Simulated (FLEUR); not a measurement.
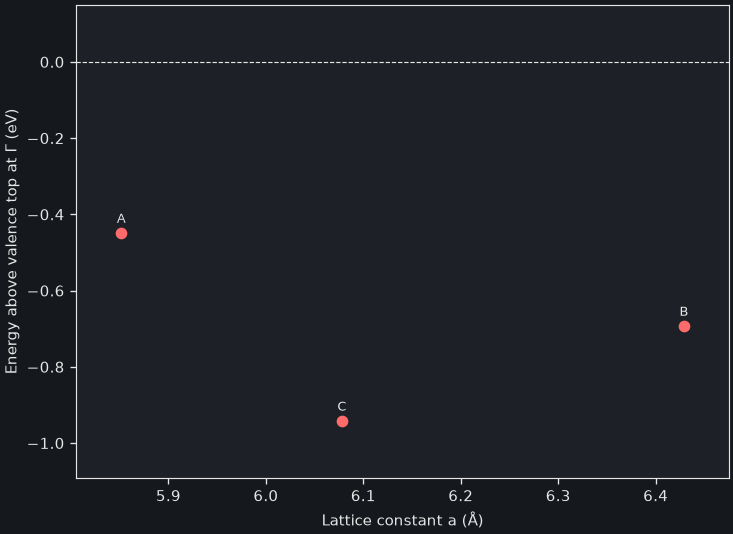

Lowest conduction level at Γ, counted from the valence-band top at Γ, for three zincblende crystals against the lattice constant, each in its database cell. A negative value at Γ means that the s-like level, then filled, lies under the p-like triplet: the bands are inverted and there is no gap. All by FLEUR with PBE, without spin-orbit coupling, no moments; potentials: all-electron.

**Which letter is which compound? They are HgSe, HgS and HgTe.**

A is HgS; B is HgTe; C is HgSe.

**How does the value at Γ change from S to Te?**

HgS −0.45, HgSe −0.94 and HgTe −0.69 eV: it doesn't move in one direction down the group.

| compound | a (Å) | k mesh | Γ (eV) |
| --- | --- | --- | --- |
| HgS | 5.852 | 8×8×8 | −0.45 |
| HgSe | 6.078 | 8×8×8 | −0.94 |
| HgTe | 6.429 | 7×7×7 | −0.69 |

Spin-orbit coupling is left out, which matters for Hg, Te and Se. The usual form of HgS is cinnabar. Whether the bands of zincblende HgS are inverted is disputed; GW and measurements point to a positive gap. The cells aren't all at rest for this functional, so they lie at different pressures.

Cost: 3 timed runs behind this (PBE single point; inputs of 2 atoms) took 61 s to 3.1 min of wall time each, on one thread of various Arm Neoverse and Intel Xeon processors. Launch command: `inpgen -f crystal.txt -profile fastHighL; fleur_MPI`. The hosts were shared, so the times are rough.
